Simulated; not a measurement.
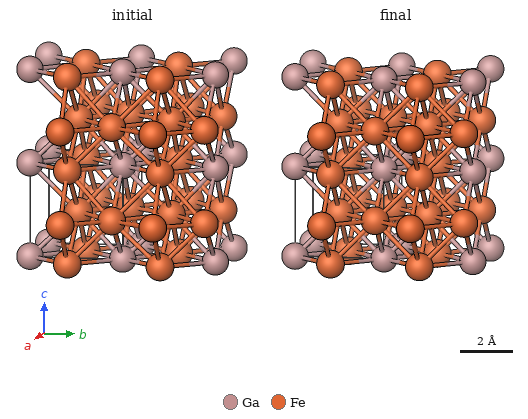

The structure of a crystal of GaFe$_{3}$ (set up in P1) before (left) and after (right) a relaxation, at one scale.

The picture is a ball-and-stick view of the cell of the calculation, repeated 2 × 2 × 2 with one cell outlined, seen slightly off an axis.

Case: atoms shaken by about 0.1 Å, then relaxed with the cell.

Theory: DFT, LDA, PAW with the program's default frozen-core files, scalar-relativistic.

Input file:
```yaml
crystal:
  lattice:
    - [3.701, 0.0, 0.0]
    - [0.0, 3.701, 0.0]
    - [0.0, 0.0, 3.701]
  atoms:
    - { symbol: Ga, position: [0.0110973, -0.001131, 0.0056277] }
    - { symbol: Fe, position: [-0.00570687, 0.52168797, 0.49789553], spin: 3.0 }
    - { symbol: Fe, position: [0.51513294, -0.017707, 0.48758092], spin: 3.0 }
    - { symbol: Fe, position: [0.50542741, 0.50181442, 0.00998809], spin: 3.0 }
magnetization:
  spin_polarized: true
kpoints:
  mp_grid: { grid: [6, 6, 6] }
scf:
  occupations: { method: fermi_dirac, width: 0.05 }
hamiltonian:
  xc: lda
  pseudopotentials: { kind: paw }
output:
  forces: true
  stress: true
  efg: { contact_densities: true }
relax:
  f_tol: 0.01
  max_steps: 80
  cell: {}
```

Launched with:
```bash
dft run input.yaml --threads 1 --pin off --max-ram 6144MiB --backend cpu --events-out ev --progress --plain --runs-dir out
```

**Summarise the run.**

The largest move relative to the cell is that of Fe3, 0.086 Å along [−1 3 2]. By element the largest moves are Fe 0.086 Å, Ga 0.026 Å. The volume changes by −11.8 %, with a = b = c 3.701 → 3.549 Å (−4.1 %). Near-neighbour distances that change, for instance: Fe2–Fe3 2.775 → 2.509 Å, Fe3–Fe4 2.727 → 2.509 Å, Ga1–Fe2 2.698 → 2.509 Å, Fe2–Fe4 2.679 → 2.510 Å. The space group (tolerance 0.01 Å) goes from P1 (No. 1) to Pm-3m (No. 221). The energy falls by 0.495 eV per cell of the calculation in 5 accepted moves (7 points after the start). Largest force component: 0.74 eV/Å at the start, 0.00015 eV/Å at the end. Pressure: −18.78 GPa at the start and 0.00 GPa at the end. The SCF was repeated twice at an unchanged geometry on a basis and grid sized afresh for the cell, which shifted the energy by 2.9 meV per cell of the calculation at most.

Cost: the run behind this (4 atoms in its input) took 6.6 min of wall time on one thread of Intel Xeon Platinum 8259CL (Skylake/Cascade Lake). The host was shared, and the program was a development build.
